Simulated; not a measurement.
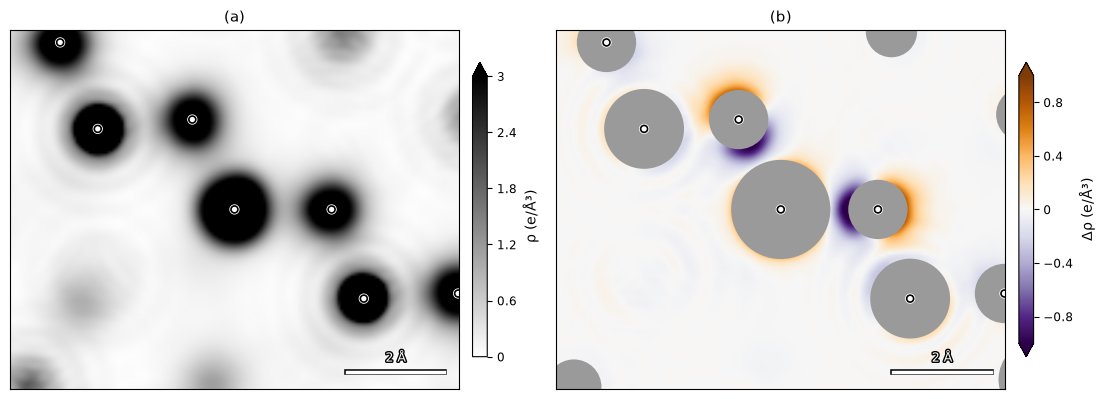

A point defect in AlGa3N4, in a 64-site supercell (relaxed): (a) valence pseudo-density and (b) its difference from the perfect crystal, on a plane through the defect site (centre) and two of its neighbours; periodic copies of the defect may show near the edges. Circles mark nuclei; grey discs cover the cores in (b).

Host space group Pm; k mesh 2×2×1, Gaussian smearing of 0.05 eV; spin-polarised. The host cell comes from a database of computed structures, not from a measurement. Periodic copies of the defect are only 8.2 Å apart, so its states may overlap. The defect started at one place with small seeded moments; other sites and spin states weren't tried.

All numbers below come from an electronic-structure code, DFT PBE, scalar-relativistic, plane waves, PAW.

> Which defect is it: an aluminium vacancy, Ta on an aluminium site or interstitial H?

Ta on an aluminium site: the site holds an atom whose density differs from that of its host twins. Counted by group (filled d shells left out), the cell holds 2 valence electrons more than the perfect one, and a moment of 1.5 μB.

Run times: 4.5 min (neutral defect) and 18 s (perfect supercell), on 8 threads of Arm Neoverse N1 (shared host).
